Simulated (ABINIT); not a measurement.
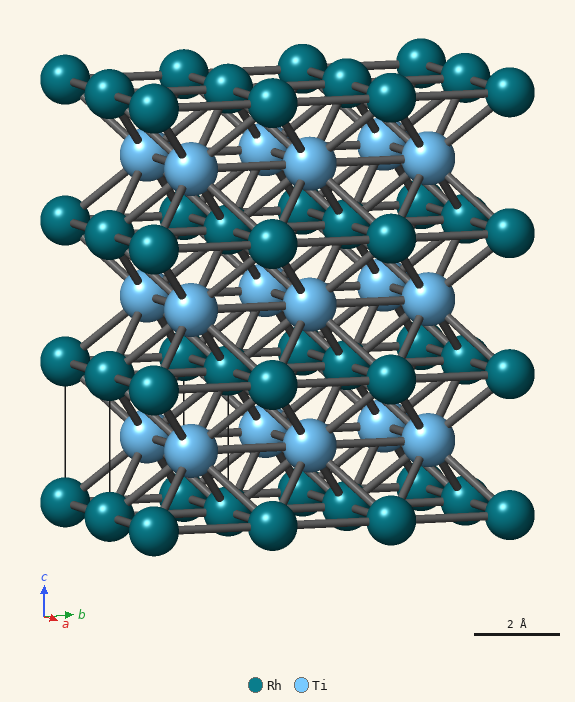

*The structure as given in the input (ball-and-stick view of the cell of the calculation, repeated 2 × 3 × 3, seen slightly off an axis). An atom can appear more than once, as a periodic image.*

Near neighbours in the periodic cell (some may lie outside the picture): Rh has 4 Rh at 2.99 Å and 8 Ti at 2.70 Å; Ti has 8 Rh at 2.70 Å and 4 Ti at 2.99 Å.

Geometry relaxation of TiRh

The run: geometry relaxation of TiRh (2 atoms in the cell). Method and program: Kohn-Sham DFT of a periodic cell, PBE with D4, JTH PAW PBE v2.0, no spin polarisation (ABINIT 10.8.3).

The structure derives from an entry of the Crystallography Open Database. The input holds or restrains some coordinates.

Input
```python
import json, os
import numpy as np
from ase.constraints import FixSymmetry
from ase.optimize import LBFGS
from ase.filters import FrechetCellFilter
from ase.units import GPa
from ase.calculators.mixing import SumCalculator
from dftd4.ase import DFTD4
from ase.calculators.abinit import Abinit, AbinitProfile
from ase import Atoms

atoms = Atoms(['Rh', 'Ti'],
              cell=[[2.988, 0.0, 0.0], [0.0, 2.988, 0.0], [0.0, 0.0, 3.35]],
              scaled_positions=[[0.0, 0.0, 0.0], [0.5, 0.5, 0.5]],
              pbc=True)

profile = AbinitProfile(command='abinit', pp_paths=[os.path.abspath('pseudos')])
params = dict(
    pps='pawxml', xc='PBE',
    chksymtnons=0,
    tolsym=1e-05,
    ecut=435.3822,
    pawecutdg=870.7644,
    pawxcdev=0,
    kptopt=1,
    ngkpt=[9, 9, 8],
    nshiftk=1,
    shiftk=[0.0, 0.0, 0.0],
    ixc=11,
    nband=19,
    occopt=3,
    tsmear=0.05,
    nstep=100,
    tolvrs=1e-09,
    prtwf=0,
    prtden=0,
    ecutsm=0.5,
)

atoms.calc = SumCalculator([Abinit(profile=profile, directory='run', **params), DFTD4(method='pbe')])
atoms.set_constraint(FixSymmetry(atoms, symprec=1e-4))
opt = LBFGS(FrechetCellFilter(atoms), trajectory='opt.traj')
converged = opt.run(fmax=0.02, steps=30)
print('converged', converged)
print('cell (A)', np.round(atoms.cell[:], 5).tolist())
energy = atoms.get_potential_energy()
forces = atoms.get_forces()
stress = atoms.get_stress()
print(f'energy {energy:.6f} eV')
print('forces (eV/A)')
print(np.round(forces, 5))
print('stress (GPa, Voigt, tension positive)', np.round(stress / GPa, 4))
json.dump(dict(energy=energy, forces=forces.tolist(), stress=stress.tolist(), cell=atoms.cell.tolist(), frac=atoms.get_scaled_positions(wrap=False).tolist()), open('results.json', 'w'))
```

File abinit.in
```
chksymtnons 0
ecut 435.3822 eV
ecutsm 0.5
ixc 11
kptopt 1
natom 2
nband 19
ngkpt
9 9 8
nshiftk 1
nsppol 1
nstep 100
occopt 3
pawecutdg 870.7644 eV
pawxcdev 0
prtden 0
prtwf 0
shiftk
0.0 0.0 0.0
tolsym 1e-05
tolvrs 1e-09
tsmear 0.05 eV
#Definition of the unit cell
acell
1.00000000000000 1.00000000000000 1.00000000000000 Angstrom
rprim
2.93704385514435 0.00000000000000 0.00000000000000
0.00000000000000 2.93704385514435 -0.00000000000000
0.00000000000000 -0.00000000000000 3.39134538469091
chkprim 0 # Allow non-primitive cells
#Definition of the atom types
ntypat 2
znucl 22 45
#Enumerate different atomic species
typat
 2 1
pseudos "./pseudos/Ti.GGA_PBE-JTH.xml,
./pseudos/Rh.GGA_PBE-JTH.xml"
#Definition of the atoms
xcart
0.00000000000000 0.00000000000000 0.00000000000000
2.77510425289754 2.77510425289754 3.20435698759345
chkexit 1 # abinit.exit file in the running directory terminates after the current SCF
```

Run on 1 thread of Arm Neoverse V1, 24 GiB of memory available, shared host.

Launched with:
```bash
python run.py
```

What the program printed
```
Step          Energy          fmax
LBFGS:    0    -4630.271702        0.476342
LBFGS:    1    -4630.277738        0.325053
LBFGS:    2    -4630.282231        0.178933
LBFGS:    3    -4630.282703        0.169853
LBFGS:    4    -4630.285515        0.005910
converged True
cell (A) [[2.93704, 0.0, 0.0], [0.0, 2.93704, -0.0], [0.0, -0.0, 3.39135]]
energy -4630.285515 eV
forces (eV/A)
[[0. 0. 0.]
 [0. 0. 0.]]
stress (GPa, Voigt, tension positive) [-0.0647 -0.0647  0.0341  0.      0.      0.    ]
```

Trajectory as extended XYZ (Å, eV, eV/Å), 5 frames, from step=0 to step=4
```
2
Lattice="2.9880 0.0000 0.0000 0.0000 2.9880 0.0000 0.0000 0.0000 3.3500" Properties=species:S:1:pos:R:3:forces:R:3 step=0 energy=-4630.27170
Rh    0.0000    0.0000    0.0000    0.0000   0.0000   0.0000
Ti    1.4940    1.4940    1.6750    0.0000   0.0000   0.0000
2
Lattice="2.9779 0.0000 0.0000 0.0000 2.9779 0.0000 0.0000 0.0000 3.3447" Properties=species:S:1:pos:R:3:forces:R:3 step=1 energy=-4630.27774
Rh    0.0000    0.0000    0.0000    0.0000   0.0000   0.0000
Ti    1.4889    1.4889    1.6723    0.0000   0.0000   0.0000
2
Lattice="2.9574 0.0000 0.0000 0.0000 2.9574 0.0000 0.0000 0.0000 3.3388" Properties=species:S:1:pos:R:3:forces:R:3 step=2 energy=-4630.28223
Rh    0.0000    0.0000    0.0000    0.0000   0.0000   0.0000
Ti    1.4787    1.4787    1.6694    0.0000   0.0000   0.0000
2
Lattice="2.9555 0.0000 0.0000 0.0000 2.9555 0.0000 0.0000 0.0000 3.3426" Properties=species:S:1:pos:R:3:forces:R:3 step=3 energy=-4630.28270
Rh    0.0000    0.0000    0.0000    0.0000   0.0000   0.0000
Ti    1.4778    1.4778    1.6713    0.0000   0.0000   0.0000
2
Lattice="2.9370 0.0000 0.0000 0.0000 2.9370 0.0000 0.0000 0.0000 3.3913" Properties=species:S:1:pos:R:3:forces:R:3 step=4 energy=-4630.28551
Rh    0.0000    0.0000    0.0000    0.0000   0.0000   0.0000
Ti    1.4685    1.4685    1.6957    0.0000   0.0000   0.0000
```

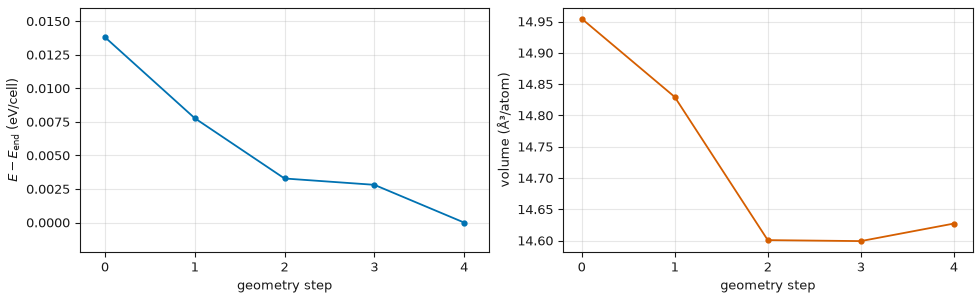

*Progress of the restrained relaxation, step by step (steps are counted from 0).*

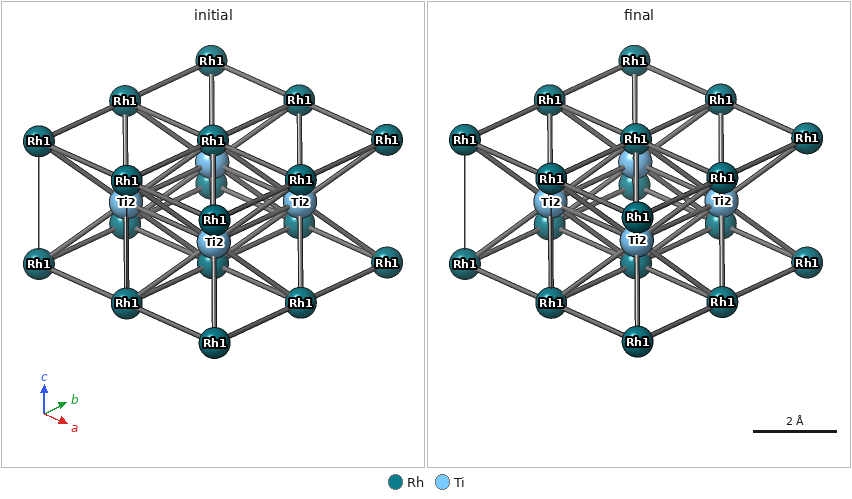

*Before (left) and after (right) the restrained relaxation, at one scale (ball-and-stick view of the cell of the calculation, repeated 2 × 2 × 1, seen at an oblique angle).*

Over 4 geometry steps the energy falls by 13.8 meV per cell of the calculation. All forces vanish by symmetry, so only the cell relaxes. The atoms keep their places relative to the cell (all moves are under 0.005 Å). Cell: a = b 2.988 → 2.937 Å (−1.7 %), c 3.350 → 3.391 Å (+1.2 %). Volume −2.2 %. Among the contacts that change: Rh1–Rh1 2.988 → 2.937 Å, Ti2–Ti2 2.988 → 2.937 Å, Rh1–Ti2 2.696 → 2.681 Å. The space group stays P4/mmm (No. 123). (Atoms are counted from 1 in the order of the input.)

Summary

- outcome: converged under the restraints of the input
- space group (tolerance 0.01 Å): P4/mmm (123)
- electrons treated: 29
- free energy: −4630.2853 eV
- dispersion energy: −0.9777 eV
- gap on the k-point mesh: none (metallic)
- pressure: 0.03 GPa
- final volume: 29.25 Å³
- largest force (length of the vector) at the end, held atoms and coordinates included: under 0.001 eV/Å
- final cell: a = 2.937 Å, b = 2.937 Å, c = 3.391 Å, α = 90.00°, β = 90.00°, γ = 90.00°
- wall time: 4.6 min
- peak memory: 0.11 GiB
